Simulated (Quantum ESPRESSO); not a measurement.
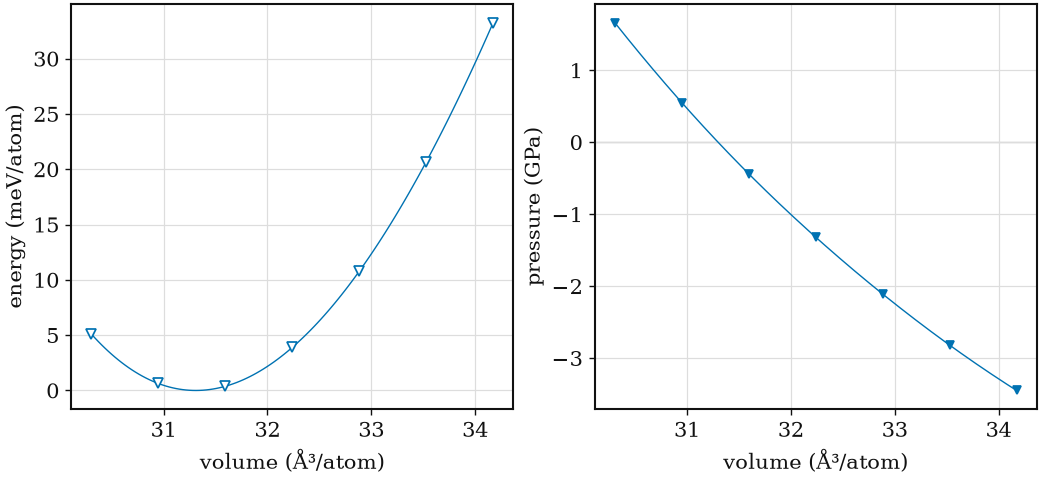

The picture above shows the energy and pressure against volume for SrBi₃, space group Pm-3m (No. 221).

Cell as given: a = 5.052 Å, b = 5.052 Å, c = 5.052 Å, α = 90.00°, β = 90.00°, γ = 90.00°; 4 atoms.

How it was computed, with Quantum ESPRESSO 7.5: plane-wave DFT, no spin polarisation; energies at scaled volumes of the given cell, shape and fractions fixed, counted from the fit's minimum, third-order Birch-Murnaghan fit. Level: PBE with rVV10.

| setting | value |
| --- | --- |
| k mesh | 5×5×5 |
| occupations | Fermi–Dirac |
| smearing width | 0.05 eV |
| potentials | PseudoDojo 0.4.1 SR PBE standard |
| wave cutoff | 925.2 eV |
| density cutoff | 3701 eV |

Give the values behind the plot as a table.

```json
{"volume (Å³/atom)": "30.30", "energy (meV/atom)": "5.09", "pressure (GPa)": "1.66"}
{"volume (Å³/atom)": "30.95", "energy (meV/atom)": "0.63", "pressure (GPa)": "0.55"}
{"volume (Å³/atom)": "31.59", "energy (meV/atom)": "0.38", "pressure (GPa)": "-0.44"}
{"volume (Å³/atom)": "32.24", "energy (meV/atom)": "3.89", "pressure (GPa)": "-1.32"}
{"volume (Å³/atom)": "32.88", "energy (meV/atom)": "10.77", "pressure (GPa)": "-2.11"}
{"volume (Å³/atom)": "33.53", "energy (meV/atom)": "20.66", "pressure (GPa)": "-2.82"}
{"volume (Å³/atom)": "34.17", "energy (meV/atom)": "33.24", "pressure (GPa)": "-3.45"}
```

Caveats: rvv10 parameter b fitted to another functional; spin-orbit coupling left out, heavy elements.

Cost: the Quantum ESPRESSO run behind this (4 atoms in its input) needed 5.3 min of wall time on one thread of Arm Neoverse V2. The command was `OMP_NUM_THREADS=1 pw.x -in pw.in > pw.out`. The host was shared with other jobs.
